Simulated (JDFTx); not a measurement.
# Energy of GaAs along an even scaling of the cell

System: GaAs (P6₃mc, 4 atoms in the cell).
Method: Kohn-Sham DFT of a periodic cell, PBEsol, PseudoDojo-SR-PBEsol-0.4.1-standard, no spin polarisation (JDFTx 1.7.0 (patched build)).

The 7 runs differ only in the geometry, by an even scaling of the cell at fixed fractional positions. The structure derives from a Materials Project entry.

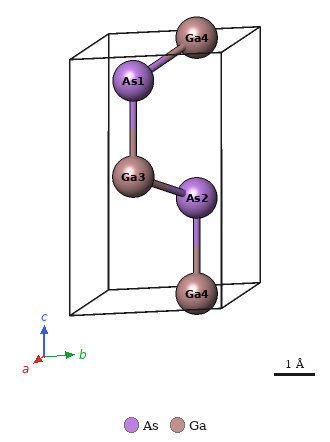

Figure 1. The structure of run 4 (ball-and-stick view of the cell of the calculation, seen slightly off an axis; atoms are numbered from 1 in the order of the input). An atom can appear more than once, as a periodic image.

**Input of run 4**
```
lattice \
    7.5467921916    -3.7733960958     0.0000000000 \
    0.0000000000     6.5357137549     0.0000000000 \
    0.0000000000     0.0000000000    12.4459425960
coords-type Lattice
ion As     0.6666666667     0.3333333333     0.8740159000 1
ion As     0.3333333333     0.6666666667     0.3740159000 1
ion Ga     0.6666666667     0.3333333333     0.4999841000 1
ion Ga     0.3333333333     0.6666666667     0.9999841000 1

ion-species pseudo/As.upf
ion-species pseudo/Ga.upf
elec-cutoff 42 336
elec-ex-corr gga-PBEsol
kpoint-folding 8 8 4
elec-smearing Fermi 0.0018374661
elec-n-bands 37
electronic-SCF nIterations 100 energyDiffThreshold 1e-09
electronic-minimize nIterations 30 energyDiffThreshold 1e-7
forces-output-coords Cartesian

dump-name run.$VAR
dump End Ecomponents EigStats BandEigs Kpoints Forces Stress
```

Command:
```bash
jdftx -c 1 -i GaAs.in -o GaAs.out
```

Run 3 differs from it as follows:
```diff
-    7.5467921916    -3.7733960958     0.0000000000 \
-    0.0000000000     6.5357137549     0.0000000000 \
-    0.0000000000     0.0000000000    12.4459425960
+    7.4961410534    -3.7480705267     0.0000000000 \
+    0.0000000000     6.4918485825     0.0000000000 \
+    0.0000000000     0.0000000000    12.3624102630
```

**Results, with one run withheld**

| run | volume per atom (Å³) | free energy per atom, from the lowest run given (meV) | pressure (GPa) | gap on the mesh (eV) |
| --- | --- | --- | --- | --- |
| 1 | 21.377 | 17.58 | 4.62 | 0.78 |
| 2 | 21.832 | 7.04 | 2.82 | 0.70 |
| 3 | 22.287 | ? | ? | ? |
| 4 | 22.742 | 0.00 | −0.24 | 0.40 |
| 5 | 23.197 | 2.50 | −1.52 | 0.25 |
| 6 | 23.652 | 8.42 | −2.64 | 0.12 |
| 7 | 24.106 | 17.34 | −3.63 | 0.00 |

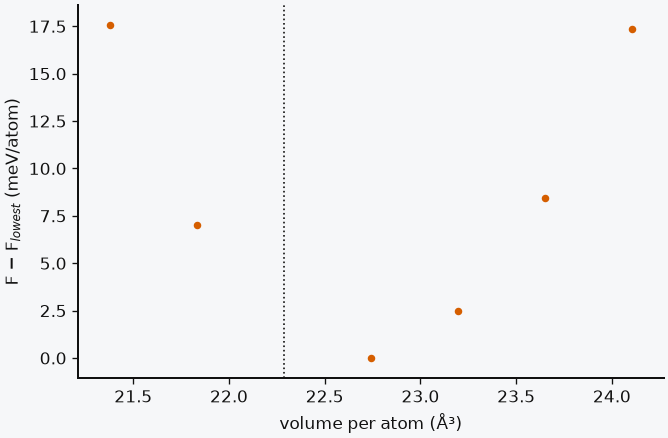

Figure 2. Free energy per atom of the runs given; the dotted line marks run 3.

What should run 3 give?

A cubic polynomial in V^(−2/3) (the Birch–Murnaghan form), fitted to the 6 runs given, misses them by at most 0.01 meV per atom. With x = V^(−2/3) − 0.12443 Å⁻², it reads F = 0.079918 − 598.79 x + 6.9843e+05 x² + 2.4313e+06 x³ (meV per atom). At run 3 it gives 1.36 meV per atom, and the run itself gives 1.35. The slope of the fit gives a pressure −dF/dV of 1.21 GPa there, and the run prints 1.20 GPa. The fit has its minimum at 22.666 Å³ per atom, where V d²F/dV² gives 68.7 GPa. Cell shape and fractional positions are held, so this is the stiffness under even scaling; the relaxed bulk modulus wasn't computed. The gap on the mesh goes, without turning, from 0.78 eV in run 1 to 0.00 eV in run 7; run 3 has 0.55 eV. These are gaps of this functional on this mesh, which can miss the band edges; they aren't the measured gap.

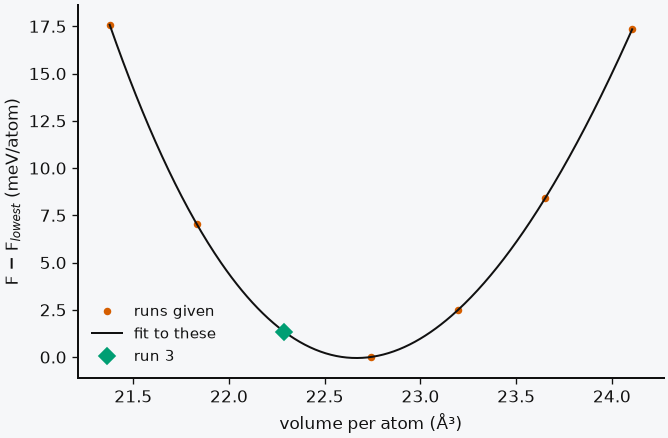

Figure 3. The fit and the withheld run.

**Some lines of the output (run 3)**
```
[...]
unit cell volume = 601.602
     Etot =     -326.2951557490696359
        F =     -326.2951569650737724
	HOMO-LUMO gap: +0.020109
	Optical gap  : +0.020109 at state 0 ( [ +0.000000 +0.000000 +0.000000 ] spin 0 )
```

Cost: 7 timed runs behind this (PBEsol equation of state; inputs of 4 atoms) needed 4.6 to 5.4 min of wall time each (median 5.1 min), on one thread of Intel Xeon Platinum 8488C (Sapphire Rapids). The hosts were shared with other jobs, which can slow a run.
